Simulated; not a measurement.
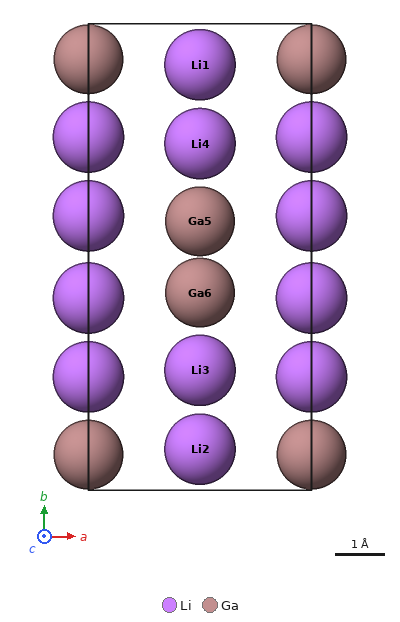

Figure 1. The structure as given in the input (spheres-only view of the cell 2 times as large as that of the calculation, set on its symmetry axes, along the c axis; atoms are numbered from 1 in the order of the input). An atom can appear more than once, as a periodic image.

**What a change does: single-point calculation on Li2Ga**

System: Li2Ga (6 atoms in the cell).
Method of run A: DFT r2SCAN, scalar-relativistic, plane waves, PAW, no spin polarisation.

The structure derives from an entry of the Crystallography Open Database. Text and figures count atoms from 1; the logs count them from 0 in places.

## The input, run A
```yaml
crystal:
  lattice:
    - [2.281, -4.771, 0.0]
    - [2.281, 4.771, 0.0]
    - [0.0, 0.0, 4.364]
  atoms:
    - { symbol: Li, position: [0.588, 0.412, 0.75] }
    - { symbol: Li, position: [0.412, 0.588, 0.25] }
    - { symbol: Li, position: [0.243, 0.757, 0.75] }
    - { symbol: Li, position: [0.757, 0.243, 0.25] }
    - { symbol: Ga, position: [0.9237, 0.0763, 0.75] }
    - { symbol: Ga, position: [0.0763, 0.9237, 0.25] }
basis:
  ecutwfc: 500
kpoints:
  mp_grid: { grid: [10, 10, 8] }
hamiltonian:
  xc: r2scan
scf:
  occupations: { method: gaussian, width: 0.1 }
output:
  forces: true
  stress: true
  eigenvalues: true
  populations: true
```

Launched with:
```bash
dft run input.yaml --threads 1 --pin off --max-ram 2560MiB --backend cpu --events-out ev --progress --plain --runs-dir out
```

Hardware: 1 thread of Arm Neoverse V1, 24 GiB of memory available, shared host.

## Output, shortened to warnings, some set-up lines, iterations and results (run A)
```
Basis set: ecut = 500 eV, 2423 PW (Γ), exchange–correlation on 160×160×128 points (64 copies of the dense FFT grid, shifted against one another)
Symmetry: 8 space group operations
k-points: 155 of 800
Initial density: superposition of atomic densities (neutral atoms: chi_scale 0, normalization atom), corrected by the library's trained network
[...]
SCF iter   1: F=—  HF=-8402.969273 eV  |F-HF|=—  |Δ(HF+E_count)|=         —  Δρ=7.13e-3  dr2=5.74e-2  dr2_τ=5.65e-3  ethr=1.77e-3  ⟨swp⟩=5.7  Hψ=16341  notcnv=0  defer=19
SCF iter   2: F=—  HF=-8402.990861 eV  |F-HF|=—  |Δ(HF+E_count)|=   2.16e-2  Δρ=2.69e-3  dr2=1.71e-2  dr2_τ=9.55e-5  ethr=1.51e-4  ⟨swp⟩=2.0  Hψ=8761  notcnv=0  defer=227
SCF iter   3: F=—  HF=-8402.989563 eV  |F-HF|=—  |Δ(HF+E_count)|=   1.30e-3  Δρ=2.10e-3  dr2=9.79e-3  dr2_τ=3.58e-5  ethr=4.50e-5  ⟨swp⟩=2.0  Hψ=5811  notcnv=0  defer=227
SCF iter   4: F=—  HF=-8402.988008 eV  |F-HF|=—  |Δ(HF+E_count)|=   1.56e-3  Δρ=4.95e-4  dr2=3.32e-4  dr2_τ=1.42e-6  ethr=2.58e-5  ⟨swp⟩=2.0  Hψ=4422  notcnv=0  defer=227
SCF iter   5: F=—  HF=-8402.988087 eV  |F-HF|=—  |Δ(HF+E_count)|=   7.91e-5  Δρ=1.35e-4  dr2=2.50e-5  dr2_τ=1.67e-7  ethr=8.73e-7  ⟨swp⟩=3.0  Hψ=6613  notcnv=0  defer=227
SCF iter   6: F=—  HF=-8402.988098 eV  |F-HF|=—  |Δ(HF+E_count)|=   1.08e-5  Δρ=4.28e-5  dr2=1.86e-6  dr2_τ=1.23e-8  ethr=6.57e-8  ⟨swp⟩=2.0  Hψ=4436  notcnv=0  defer=227
SCF iter   7: F=—  HF=-8402.988100 eV  |F-HF|=—  |Δ(HF+E_count)|=   2.24e-6  Δρ=9.84e-6  dr2=1.49e-7  dr2_τ=6.56e-10  ethr=4.89e-9  ⟨swp⟩=2.0  Hψ=5976  notcnv=0  defer=227
SCF iter   8: F=-8402.988100 eV  HF=-8402.988100 eV  |F-HF|=5.17e-9  |Δ(HF+E_count)|=   9.10e-8  Δρ=2.76e-6  dr2=1.51e-8  dr2_τ=4.38e-11  ethr=2.63e-10  ⟨swp⟩=8.3  Hψ=17599  …
SCF 1 converged in 8 iterations: F = -8402.988100 eV  dr2 = 1.51e-8
SCF converged after 8 iterations
Free energy (F): -8402.988100 eV
Harris-Foulkes:  -8402.988100 eV  (|F-HF|=5.17e-9)
Internal energy: -8402.979543 eV  (E = F + TS)
E sigma→0 (E₀):  -8402.983822 eV
Entropy (-TS):   -0.008557 eV (-1.426 meV/atom)
Fermi energy:    4.912353 eV
--- Per-component energies (eV) ---
  E_band       = -523.422931
  E_kinetic    = 317.653267
  E_local      = -4934.052374  (includes V_loc(G=0)·N_el)
  E_nonlocal   = 715.314609
  E_hartree    = 2225.122726
  E_xc         = -166.220045
  E_vxc        = -178.885936  (∫ρ·V_xc dr)
  E_paw        = -4089.522029  (= ΣΔE_a)
  E_vpaw       = -904.058767  (= ΣTr[D̂ρ^β])
  E_aug_tail   = -0.000483  (compensation charges beyond the density's cutoff)
  E_vtau       = 10.364411  (kinetic-family band-sum trace: ∫τ·v_τ [+ j·A + Jᵃ·Aᵃ] dr)
  E_ewald      = -2469.969075
  E_core_change = -1.306140  (= ΣΔE_core)
  E_smearing   = -0.008557  (= −TS)
  E_closure    = -0.000000  (closes the sum)
  Σ components = -8402.988100   (vs F -8402.988100, Δ=0.00e0)
--- Forces (eV/Å), atoms counted from 1 ---
  atom   1  Li     0.00000000     0.04831632     0.00000000
  atom   2  Li    -0.00000000    -0.04831632    -0.00000000
  atom   3  Li    -0.00000000     0.10442151     0.00000000
  atom   4  Li     0.00000000    -0.10442151    -0.00000000
  atom   5  Ga    -0.00000000    -0.07905781    -0.00000000
  atom   6  Ga     0.00000000     0.07905781     0.00000000
  max |Σ_I F_I| component: 1.39e-17 eV/Å
--- Stress (GPa, compression-positive) ---
       -1.329804       0.000000      -0.000000
        0.000000      -1.370374       0.000000
       -0.000000       0.000000      -1.415788
  P = ⅓ Tr σ = -1.3720 GPa (-13.720 kbar)
--- Löwdin populations: 6 sites ---
  site symbol       q [e]
     0     Li      2.3421
     1     Li      2.3421
     2     Li      2.3691
     3     Li      2.3691
     4     Ga     14.1543
     5     Ga     14.1543
  spilling = 0.007077 (of n_electrons = 38.000000)
```

Run B used a changed input.

## The two runs side by side

| quantity | run A | run B |
| --- | --- | --- |
| outcome | converged | converged |
| free energy per atom (eV) | −1400.4980 | −1400.4919 |
| energy per atom, smearing taken to zero (eV) | −1400.4973 | −1400.4912 |
| gap on the mesh (eV) | 0.00 | 0.00 |
| pressure (GPa) | −1.37 | −1.58 |
| largest force (eV/Å) | 0.104 | 0.096 |
| SCF iterations | 8 | 7 |
| irreducible k-points | 155 | 21 |
| plane waves at Γ | 2423 | 2423 |
| wall time (shared host) | 57 s | 8 s |

What was changed in the input?

The change (lines with − go, lines with + come):
```diff
-  mp_grid: { grid: [10, 10, 8] }
+  mp_grid: { grid: [4, 4, 4] }
-  populations: true
```

The free energy of run B is 6.1 meV per atom higher, which measures how much it depends on this numerical setting. The pressure goes from −1.37 to −1.58 GPa. The SCF takes 7 iterations against 8. The irreducible k-points go from 155 to 21. On the same kind of shared host run B took about 0.14 times as long.

## Output, shortened to warnings, some set-up lines, iterations and results (run B)
```
Basis set: ecut = 500 eV, 2423 PW (Γ), exchange–correlation on 160×160×128 points (64 copies of the dense FFT grid, shifted against one another)
Symmetry: 8 space group operations
k-points: 21 of 64
Initial density: superposition of atomic densities (neutral atoms: chi_scale 0, normalization atom), corrected by the library's trained network
[...]
SCF iter   1: F=—  HF=-8402.925622 eV  |F-HF|=—  |Δ(HF+E_count)|=         —  Δρ=7.28e-3  dr2=4.73e-2  dr2_τ=5.70e-3  ethr=1.77e-3  ⟨swp⟩=5.6  Hψ=2163  notcnv=0  defer=1
SCF iter   2: F=—  HF=-8402.950744 eV  |F-HF|=—  |Δ(HF+E_count)|=   2.51e-2  Δρ=2.07e-3  dr2=4.69e-3  dr2_τ=9.18e-5  ethr=1.25e-4  ⟨swp⟩=2.0  Hψ=1182  notcnv=0  defer=36
SCF iter   3: F=—  HF=-8402.950950 eV  |F-HF|=—  |Δ(HF+E_count)|=   2.06e-4  Δρ=1.64e-3  dr2=2.25e-3  dr2_τ=2.66e-5  ethr=1.23e-5  ⟨swp⟩=2.0  Hψ=699  notcnv=0  defer=15
SCF iter   4: F=—  HF=-8402.951396 eV  |F-HF|=—  |Δ(HF+E_count)|=   4.45e-4  Δρ=2.39e-4  dr2=6.13e-5  dr2_τ=9.36e-7  ethr=5.92e-6  ⟨swp⟩=2.0  Hψ=592  notcnv=0  defer=15
SCF iter   5: F=—  HF=-8402.951442 eV  |F-HF|=—  |Δ(HF+E_count)|=   4.66e-5  Δρ=6.79e-5  dr2=5.26e-6  dr2_τ=3.32e-8  ethr=1.61e-7  ⟨swp⟩=2.3  Hψ=655  notcnv=0  defer=15
SCF iter   6: F=—  HF=-8402.951450 eV  |F-HF|=—  |Δ(HF+E_count)|=   8.00e-6  Δρ=9.79e-6  dr2=1.45e-7  dr2_τ=1.72e-9  ethr=1.38e-8  ⟨swp⟩=2.0  Hψ=687  notcnv=0  defer=15
SCF iter   7: F=-8402.951451 eV  HF=-8402.951451 eV  |F-HF|=1.35e-8  |Δ(HF+E_count)|=   2.36e-7  Δρ=2.66e-6  dr2=6.68e-9  dr2_τ=6.27e-11  ethr=2.63e-10  ⟨swp⟩=6.6  Hψ=2045  …
SCF 1 converged in 7 iterations: F = -8402.951451 eV  dr2 = 6.68e-9
SCF converged after 7 iterations
Free energy (F): -8402.951451 eV
Harris-Foulkes:  -8402.951451 eV  (|F-HF|=1.35e-8)
Internal energy: -8402.943013 eV  (E = F + TS)
E sigma→0 (E₀):  -8402.947232 eV
Entropy (-TS):   -0.008437 eV (-1.406 meV/atom)
Fermi energy:    4.828590 eV
--- Per-component energies (eV) ---
  E_band       = -523.993954
  E_kinetic    = 317.637374
  E_local      = -4933.620397  (includes V_loc(G=0)·N_el)
  E_nonlocal   = 715.538531
  E_hartree    = 2224.762731
  E_xc         = -166.106658
  E_vxc        = -178.711611  (∫ρ·V_xc dr)
  E_paw        = -4089.878896  (= ΣΔE_a)
  E_vpaw       = -904.700859  (= ΣTr[D̂ρ^β])
  E_aug_tail   = -0.000483  (compensation charges beyond the density's cutoff)
  E_vtau       = 10.337929  (kinetic-family band-sum trace: ∫τ·v_τ [+ j·A + Jᵃ·Aᵃ] dr)
  E_ewald      = -2469.969075
  E_core_change = -1.306140  (= ΣΔE_core)
  E_smearing   = -0.008437  (= −TS)
  E_closure    = -0.000000  (closes the sum)
  Σ components = -8402.951451   (vs F -8402.951451, Δ=0.00e0)
--- Forces (eV/Å), atoms counted from 1 ---
  atom   1  Li     0.00000000     0.02900324     0.00000000
  atom   2  Li    -0.00000000    -0.02900324    -0.00000000
  atom   3  Li    -0.00000000     0.09583361     0.00000000
  atom   4  Li     0.00000000    -0.09583361    -0.00000000
  atom   5  Ga    -0.00000000     0.05124134    -0.00000000
  atom   6  Ga     0.00000000    -0.05124134     0.00000000
  max |Σ_I F_I| component: 6.94e-18 eV/Å
--- Stress (GPa, compression-positive) ---
       -1.724640       0.000000      -0.000000
        0.000000      -2.060013       0.000000
       -0.000000       0.000000      -0.960947
  P = ⅓ Tr σ = -1.5819 GPa (-15.819 kbar)
```
